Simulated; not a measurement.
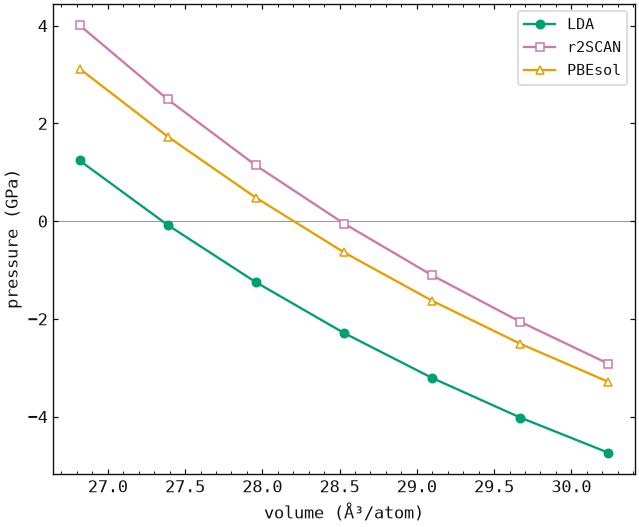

The plot gives the computed pressure against volume, with one curve for each functional, for InAs (space group P6_3mc).

Computed with an electronic-structure code: plane-wave DFT, no spin polarisation; energies at scaled volumes of the given cell, shape and fractions fixed, counted from the fit's minimum, third-order Birch-Murnaghan fit. All runs: no spin polarisation.

k mesh 7×7×4; occupations Fermi–Dirac; smearing width 0.05 eV; potentials built-in PAW.

Settings that differ: LDA: density cutoff 1680 eV, wave cutoff 420 eV; r2SCAN: density cutoff 2000 eV, wave cutoff 500 eV; PBEsol: density cutoff 1680 eV, wave cutoff 420 eV.

The numbers behind the figure:

LDA:
```csv
volume (Å³/atom),pressure (GPa)
26.82,1.24
27.39,-0.08
27.96,-1.25
28.53,-2.29
29.10,-3.21
29.67,-4.02
30.24,-4.74
```

r2SCAN:
```csv
volume (Å³/atom),pressure (GPa)
26.82,4.01
27.39,2.49
27.96,1.14
28.53,-0.05
29.10,-1.11
29.67,-2.06
30.24,-2.92
```

PBEsol:
```csv
volume (Å³/atom),pressure (GPa)
26.82,3.12
27.39,1.73
27.96,0.48
28.53,-0.64
29.10,-1.63
29.67,-2.51
30.24,-3.29
```

Caveats: the atomic fractions, and in a volume scan the shape, are frozen while scaling, which makes layered, chain and framework solids too stiff.

Run times: 24 timed runs behind this (inputs of 4 atoms) took 4.9 to 87 s of wall time each (median 8.9 s), on one thread of Intel Xeon at 2.3 GHz. Of these: LDA single point (7 runs), 4.9 to 6.9 s each; r2SCAN equation of state, 87 s. The times give a sense of scale, and aren't a controlled comparison. The hosts were shared, and the program was a development build.
